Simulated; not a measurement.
## Geometry relaxation of Cu$_{4}$HO$_{5}$ (part 3 of 3)

Continued. System: Cu$_{4}$HO$_{5}$ (slab, 10 atoms in the cell). Method: DFT PBEsol, scalar-relativistic, plane waves, PAW, no spin polarisation; cutoff 420 eV, 10×10×1 k-mesh, Gaussian smearing of 0.1 eV. The structure derives from an entry of the Crystallography Open Database. The input holds or restrains some coordinates. It belongs to a series of runs on one base structure; here: OH put at a hollow Cu-Cu site.

Geometry of the input (Å; fractional positions):
```
2.8941  0.0000  0.0000
0.0117  2.8941  0.0000
0.0000  0.0000  28.7910
O  0.5000  0.5001  0.2952
Cu 0.5001  0.0001  0.3394
O  0.5002  0.5001  0.3837
Cu 0.0002  0.5002  0.4279
O  0.5002  0.5003  0.4721
Cu 0.5003  0.0003  0.5163
O  0.5004  0.5003  0.5605
Cu 0.0004  0.5004  0.6014
O  0.5004  1.0004  0.6181
H  0.3984  0.9075  0.6487
```

**Trajectory as extended XYZ, continued**
```
10
Lattice="2.8941 0.0000 0.0000 0.0117 2.8941 0.0000 0.0000 0.0000 28.7910" Properties=species:S:1:pos:R:3:forces:R:3 step=7 energy=-29166.81486
O     1.4529    1.4473    8.5000   -0.0008  -0.0003   2.3162
Cu    1.4474    0.0003    9.7730    0.0043   0.0019  -1.9675
O     1.4535    1.4474   11.0460    0.0031  -0.0116  -0.2611
Cu    0.0065    1.4477   12.3190   -0.0103   0.0243   0.2437
O     1.4527    1.4587   13.6232   -0.0192  -0.0112   0.0454
Cu    1.4189    0.0146   14.9148    0.0240   0.0746  -0.0363
O     1.4049    1.4713   16.1796    0.0234  -0.2452   0.1313
Cu   -0.0413    1.6562   17.5323   -0.0818   0.5782  -0.4222
O     1.3906    2.7287   18.4677    0.1492  -0.3816   0.7949
H     1.4362    2.6676   19.4583   -0.0919  -0.0287  -0.8447
10
Lattice="2.8941 0.0000 0.0000 0.0117 2.8941 0.0000 0.0000 0.0000 28.7910" Properties=species:S:1:pos:R:3:forces:R:3 step=8 energy=-29166.95997
O     1.4529    1.4473    8.5000   -0.0006   0.0004   2.3157
Cu    1.4474    0.0003    9.7730    0.0036   0.0017  -1.9665
O     1.4535    1.4474   11.0460    0.0042  -0.0247  -0.2670
Cu    0.0065    1.4477   12.3190   -0.0135   0.0515   0.1448
O     1.4525    1.4727   13.6183   -0.0111  -0.0383  -0.0154
Cu    1.4215    0.0323   14.8958    0.0172   0.0720  -0.0112
O     1.4098    1.4854   16.1728    0.0086  -0.1472   0.0905
Cu   -0.0383    1.7719   17.4606   -0.0706   0.3924  -0.1901
O     1.4014    2.5813   18.4918    0.1687  -0.2257   0.6020
H     1.4536    2.4689   19.4724   -0.1066  -0.0821  -0.7028
10
Lattice="2.8941 0.0000 0.0000 0.0117 2.8941 0.0000 0.0000 0.0000 28.7910" Properties=species:S:1:pos:R:3:forces:R:3 step=9 energy=-29167.02811
O     1.4529    1.4473    8.5000   -0.0004   0.0012   2.3156
Cu    1.4474    0.0003    9.7730    0.0032   0.0021  -1.9702
O     1.4535    1.4474   11.0460    0.0056  -0.0354  -0.2805
Cu    0.0065    1.4477   12.3190   -0.0209   0.0753   0.0409
O     1.4516    1.4835   13.6080    0.0042   0.0007  -0.0582
Cu    1.4239    0.0598   14.8747    0.0000   0.0137   0.0537
O     1.4112    1.5155   16.1656   -0.0221   0.0752  -0.1088
Cu   -0.0375    1.9149   17.3879    0.1132  -0.1394   0.0770
O     1.4201    2.4788   18.4990   -0.0292   0.1883   0.2814
H     1.4521    2.2710   19.4540   -0.0537  -0.1817  -0.3507
10
Lattice="2.8941 0.0000 0.0000 0.0117 2.8941 0.0000 0.0000 0.0000 28.7910" Properties=species:S:1:pos:R:3:forces:R:3 step=10 energy=-29167.06641
O     1.4529    1.4473    8.5000   -0.0003   0.0011   2.3162
Cu    1.4474    0.0003    9.7730    0.0027   0.0026  -1.9728
O     1.4535    1.4474   11.0460    0.0041  -0.0415  -0.2879
Cu    0.0065    1.4477   12.3190   -0.0148   0.0854   0.0032
O     1.4524    1.4889   13.6030    0.0015   0.0058  -0.0317
Cu    1.4273    0.0666   14.8706    0.0022   0.0135  -0.0394
O     1.4165    1.5238   16.1518   -0.0090   0.0323  -0.0439
Cu   -0.0307    1.8924   17.3784    0.0606  -0.1160   0.1341
O     1.4223    2.4052   18.5187   -0.0104   0.1881   0.3610
H     1.4416    2.0718   19.4396   -0.0367  -0.1732  -0.4381
10
Lattice="2.8941 0.0000 0.0000 0.0117 2.8941 0.0000 0.0000 0.0000 28.7910" Properties=species:S:1:pos:R:3:forces:R:3 step=11 energy=-29167.11441
O     1.4529    1.4473    8.5000   -0.0003   0.0012   2.3186
Cu    1.4474    0.0003    9.7730    0.0021   0.0035  -1.9779
O     1.4535    1.4474   11.0460    0.0022  -0.0534  -0.2990
Cu    0.0065    1.4477   12.3190   -0.0073   0.1046  -0.0431
O     1.4532    1.4997   13.5965   -0.0016   0.0240   0.0017
Cu    1.4316    0.0813   14.8628    0.0023   0.0132  -0.0157
O     1.4230    1.5446   16.1427    0.0078  -0.0396   0.0387
Cu   -0.0225    1.8812   17.3838    0.0030   0.0307   0.0603
O     1.4256    2.3857   18.5475    0.0038  -0.3090   0.9559
H     1.4293    1.8791   19.4070   -0.0122   0.2252  -1.0397
10
Lattice="2.8941 0.0000 0.0000 0.0117 2.8941 0.0000 0.0000 0.0000 28.7910" Properties=species:S:1:pos:R:3:forces:R:3 step=12 energy=-29167.17051
O     1.4529    1.4473    8.5000   -0.0002   0.0013   2.3195
Cu    1.4474    0.0003    9.7730    0.0019   0.0038  -1.9792
O     1.4535    1.4474   11.0460    0.0018  -0.0570  -0.2981
Cu    0.0065    1.4477   12.3190   -0.0058   0.1120  -0.0305
O     1.4533    1.5029   13.5974   -0.0021   0.0044  -0.0044
Cu    1.4330    0.0831   14.8634    0.0020   0.0208   0.0093
O     1.4252    1.5459   16.1484    0.0080   0.0153   0.0052
Cu   -0.0208    1.8819   17.3898   -0.0095  -0.0409   0.0405
O     1.4256    2.3077   18.5850    0.0175  -0.2561   0.7208
H     1.4298    1.6850   19.3590   -0.0135   0.1962  -0.7827
10
Lattice="2.8941 0.0000 0.0000 0.0117 2.8941 0.0000 0.0000 0.0000 28.7910" Properties=species:S:1:pos:R:3:forces:R:3 step=13 energy=-29167.22078
O     1.4529    1.4473    8.5000   -0.0001   0.0014   2.3209
Cu    1.4474    0.0003    9.7730    0.0016   0.0048  -1.9811
O     1.4535    1.4474   11.0460    0.0018  -0.0689  -0.2994
Cu    0.0065    1.4477   12.3190   -0.0065   0.1343  -0.0256
O     1.4532    1.5144   13.5968    0.0007   0.0434  -0.0105
Cu    1.4347    0.1034   14.8639   -0.0014  -0.0155  -0.0250
O     1.4275    1.5715   16.1462   -0.0075   0.0065   0.0358
Cu   -0.0207    1.8933   17.3896    0.0251   0.0231   0.1110
O     1.4274    2.2624   18.6223   -0.0030  -0.5339   0.5331
H     1.4300    1.5063   19.2754   -0.0106   0.4055  -0.6588
10
Lattice="2.8941 0.0000 0.0000 0.0117 2.8941 0.0000 0.0000 0.0000 28.7910" Properties=species:S:1:pos:R:3:forces:R:3 step=14 energy=-29167.25574
O     1.4529    1.4473    8.5000   -0.0001   0.0012   2.3216
Cu    1.4474    0.0003    9.7730    0.0014   0.0047  -1.9827
O     1.4535    1.4474   11.0460    0.0014  -0.0657  -0.2995
Cu    0.0065    1.4477   12.3190   -0.0049   0.1281  -0.0307
O     1.4534    1.5105   13.5966    0.0003   0.0156   0.0008
Cu    1.4361    0.0922   14.8630   -0.0019  -0.0048  -0.0181
O     1.4296    1.5562   16.1463   -0.0019   0.0192  -0.0015
Cu   -0.0180    1.8289   17.3991    0.0112   0.0118   0.0511
O     1.4292    2.1207   18.6465   -0.0006  -0.3103   0.2613
H     1.4299    1.3132   19.2233   -0.0048   0.1995  -0.3019
10
Lattice="2.8941 0.0000 0.0000 0.0117 2.8941 0.0000 0.0000 0.0000 28.7910" Properties=species:S:1:pos:R:3:forces:R:3 step=15 energy=-29167.27753
O     1.4529    1.4473    8.5000   -0.0001   0.0010   2.3222
Cu    1.4474    0.0003    9.7730    0.0013   0.0055  -1.9841
O     1.4535    1.4474   11.0460    0.0012  -0.0730  -0.3009
Cu    0.0065    1.4477   12.3190   -0.0042   0.1417  -0.0402
O     1.4534    1.5158   13.5959   -0.0008   0.0009   0.0009
Cu    1.4369    0.0932   14.8602    0.0001  -0.0156   0.0127
O     1.4319    1.5549   16.1441    0.0019   0.0537   0.0080
Cu   -0.0151    1.7679   17.4110   -0.0014  -0.0343   0.0326
O     1.4314    1.9693   18.6764    0.0022  -0.1218   0.0141
H     1.4304    1.1219   19.1845   -0.0002   0.0408  -0.0644
10
Lattice="2.8941 0.0000 0.0000 0.0117 2.8941 0.0000 0.0000 0.0000 28.7910" Properties=species:S:1:pos:R:3:forces:R:3 step=16 energy=-29167.29241
O     1.4529    1.4473    8.5000    0.0000   0.0007   2.3224
Cu    1.4474    0.0003    9.7730    0.0012   0.0056  -1.9843
O     1.4535    1.4474   11.0460    0.0010  -0.0695  -0.2985
Cu    0.0065    1.4477   12.3190   -0.0034   0.1346  -0.0359
O     1.4535    1.5115   13.5971   -0.0007  -0.0015  -0.0003
Cu    1.4383    0.0834   14.8612   -0.0003  -0.0203  -0.0050
O     1.4346    1.5433   16.1424    0.0020   0.0381   0.0151
Cu   -0.0124    1.6713   17.4204   -0.0008  -0.0123  -0.0139
O     1.4342    1.7989   18.6902   -0.0006  -0.1182  -0.0123
H     1.4324    0.9287   19.1584    0.0017   0.0428   0.0126
10
Lattice="2.8941 0.0000 0.0000 0.0117 2.8941 0.0000 0.0000 0.0000 28.7910" Properties=species:S:1:pos:R:3:forces:R:3 step=17 energy=-29167.30457
O     1.4529    1.4473    8.5000    0.0000   0.0004   2.3223
Cu    1.4474    0.0003    9.7730    0.0010   0.0050  -1.9852
O     1.4535    1.4474   11.0460    0.0009  -0.0572  -0.2987
Cu    0.0065    1.4477   12.3190   -0.0030   0.1090  -0.0470
O     1.4535    1.4991   13.5968   -0.0006  -0.0056  -0.0009
Cu    1.4398    0.0632   14.8591    0.0001  -0.0092   0.0147
O     1.4376    1.5214   16.1395    0.0019   0.0246   0.0403
Cu   -0.0093    1.5598   17.4253   -0.0017  -0.0107   0.0168
O     1.4373    1.6140   18.7020   -0.0006  -0.1006  -0.0765
H     1.4353    0.7347   19.1532    0.0019   0.0443   0.0141
10
Lattice="2.8941 0.0000 0.0000 0.0117 2.8941 0.0000 0.0000 0.0000 28.7910" Properties=species:S:1:pos:R:3:forces:R:3 step=18 energy=-29167.31395
O     1.4529    1.4473    8.5000    0.0001   0.0000   2.3220
Cu    1.4474    0.0003    9.7730    0.0008   0.0040  -1.9836
O     1.4535    1.4474   11.0460    0.0007  -0.0414  -0.2928
Cu    0.0065    1.4477   12.3190   -0.0025   0.0779  -0.0220
O     1.4535    1.4840   13.6001   -0.0005  -0.0010  -0.0053
Cu    1.4414    0.0413   14.8645    0.0003  -0.0110  -0.0294
O     1.4410    1.4971   16.1434    0.0009   0.0160   0.0071
Cu   -0.0061    1.4437   17.4259   -0.0007  -0.0094  -0.0484
O     1.4405    1.4233   18.6900   -0.0001  -0.1008   0.0527
H     1.4389    0.5404   19.1347    0.0011   0.0656  -0.0003
10
Lattice="2.8941 0.0000 0.0000 0.0117 2.8941 0.0000 0.0000 0.0000 28.7910" Properties=species:S:1:pos:R:3:forces:R:3 step=19 energy=-29167.31791
O     1.4529    1.4473    8.5000    0.0001  -0.0003   2.3219
Cu    1.4474    0.0003    9.7730    0.0005   0.0027  -1.9863
O     1.4535    1.4474   11.0460    0.0005  -0.0218  -0.3012
Cu    0.0065    1.4477   12.3190   -0.0018   0.0374  -0.0726
O     1.4535    1.4649   13.5950   -0.0001  -0.0051  -0.0003
Cu    1.4435    0.0130   14.8548   -0.0003   0.0076   0.0663
O     1.4450    1.4664   16.1372    0.0003  -0.0266   0.0448
Cu   -0.0023    1.3170   17.4167    0.0010   0.0070   0.0615
O     1.4445    1.2322   18.6884   -0.0004  -0.0294  -0.0919
H     1.4432    0.3527   19.1371    0.0001   0.0286  -0.0422
10
Lattice="2.8941 0.0000 0.0000 0.0117 2.8941 0.0000 0.0000 0.0000 28.7910" Properties=species:S:1:pos:R:3:forces:R:3 step=20 energy=-29167.31924
O     1.4529    1.4473    8.5000    0.0002  -0.0004   2.3215
Cu    1.4474    0.0003    9.7730    0.0003   0.0016  -1.9840
O     1.4535    1.4474   11.0460    0.0003  -0.0078  -0.2950
Cu    0.0065    1.4477   12.3190   -0.0010   0.0101  -0.0374
O     1.4536    1.4522   13.5986   -0.0007  -0.0044  -0.0031
Cu    1.4447   -0.0038   14.8623    0.0004   0.0068  -0.0053
O     1.4476    1.4466   16.1424    0.0007   0.0008   0.0102
Cu    0.0004    1.2638   17.4136   -0.0014  -0.0276   0.0072
O     1.4471    1.1350   18.6717    0.0009   0.0134  -0.0289
H     1.4457    0.2471   19.1016    0.0002   0.0074   0.0149
10
Lattice="2.8941 0.0000 0.0000 0.0117 2.8941 0.0000 0.0000 0.0000 28.7910" Properties=species:S:1:pos:R:3:forces:R:3 step=21 energy=-29167.31924
O     1.4529    1.4473    8.5000    0.0002  -0.0004   2.3215
Cu    1.4474    0.0003    9.7730    0.0003   0.0016  -1.9840
O     1.4535    1.4474   11.0460    0.0003  -0.0078  -0.2950
Cu    0.0065    1.4477   12.3190   -0.0010   0.0101  -0.0374
O     1.4536    1.4522   13.5986   -0.0007  -0.0044  -0.0031
Cu    1.4447   -0.0038   14.8623    0.0004   0.0068  -0.0053
O     1.4476    1.4466   16.1424    0.0007   0.0008   0.0102
Cu    0.0004    1.2638   17.4136   -0.0014  -0.0276   0.0071
O     1.4471    1.1350   18.6717    0.0009   0.0134  -0.0290
H     1.4457    0.2471   19.1016    0.0002   0.0074   0.0149
```

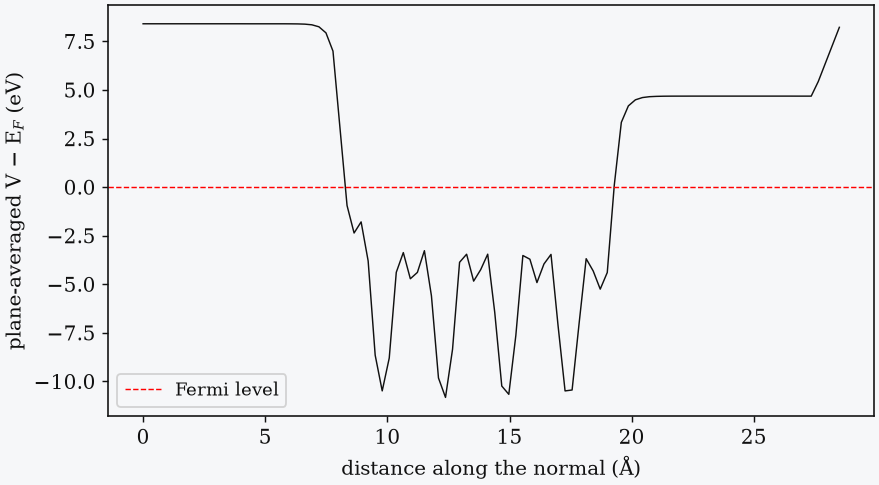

Figure 1. Plane average of the electrostatic potential energy of an electron across the cell, from the Fermi level. The vacuum level lies 4.69 eV above the Fermi level on the upper side and 8.41 eV on the lower.

**Key numbers**

| quantity | value |
| --- | --- |
| outcome | converged under the restraints of the input |
| electrons treated | 107 |
| free energy | −29167.3192 eV |
| work function, top face | 4.69 eV |
| work function, bottom face | 8.41 eV |
| Fermi energy | 0.240 eV |
| gap on the k-point mesh | none (metallic) |
| final volume | 241.15 Å³ |
| work function (upper face) | 4.69 eV |
| largest force (length of the vector) at the end, held atoms and coordinates included | 2.322 eV/Å |
| wall time | 11 min (CPU time 44 min) |
| peak memory | 1.1 GiB |

**Remarks**

The run has no spin polarisation, so a magnetic state may lie lower.

Hardware used: 4 threads of Intel Xeon Platinum 8259CL (Skylake/Cascade Lake). The host was shared, and the program was a development build.
